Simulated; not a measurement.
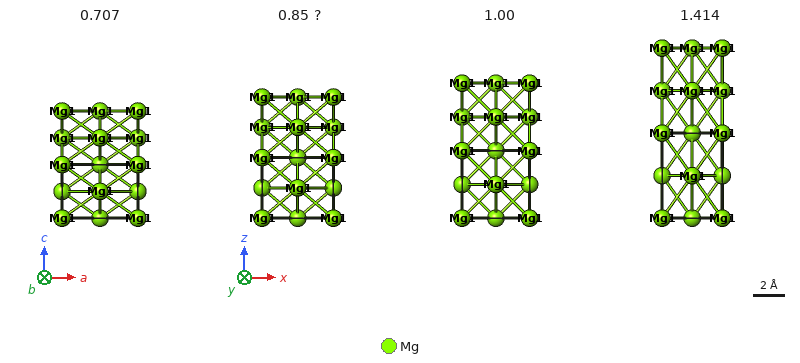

A scan of solid Mg (Fm-3m): the ratio of the cell's length along z to its lengths across, counted as 1 for the reference, is changed at fixed volume (a tetragonal or Bain path), with the atoms kept at their fractional coordinates. x, y and z are the Cartesian axes of the input. The picture is a ball-and-stick view of the conventional cell (4 times the calculation's cell), repeated 1 × 2 × 2 with one cell outlined, seen along the b axis. Lengths and directions refer to the drawn axes.

These are results of an electronic-structure code, DFT PBEsol, scalar-relativistic, plane waves, PAW, not measurements. Settings: plane-wave cutoff 420 eV; k-point mesh 20 × 20 × 20; occupations gaussian; smearing width 0.15 eV; no spin polarisation. Energies (free energies at the smearing named) are counted from the cell as listed in its source, which wasn't relaxed.

```tsv
axial ratio over its reference value	energy change (meV/atom)
0.707	14.2
0.780	13.2
0.850	?
1.000	0.0
1.200	47.6
1.414	197.4
```

Q: Estimate the missing energy from the other rows, and compare with the calculation.

A: A straight line between the two neighbours gives 9.0 meV/atom. A cubic through the four nearest rows (0.707, 0.780, 1.000, 1.200) gives, with Lagrange weights, (−0.3485)(14.2) + (1.1130)(13.2) + (0.2718)(0.0) + (−0.0363)(47.6) = 8.0 meV/atom. The calculation gives 6.7 meV/atom, so the cubic is 1.3 meV/atom too high and the straight line 2.3 meV/atom too high, as the curve bends upwards here.

The whole profile:

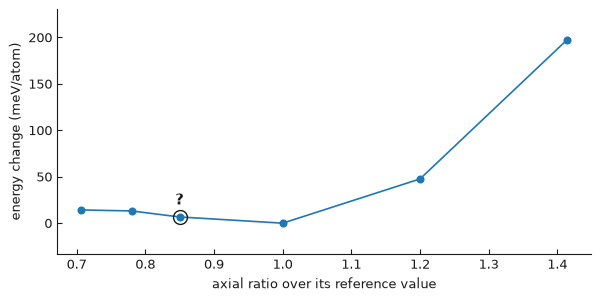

Run times: 6 of the runs behind this (PBEsol single point) took 4.9 to 12 s of wall time each (median 12 s), on one thread (processor not recorded). The program was a development build.
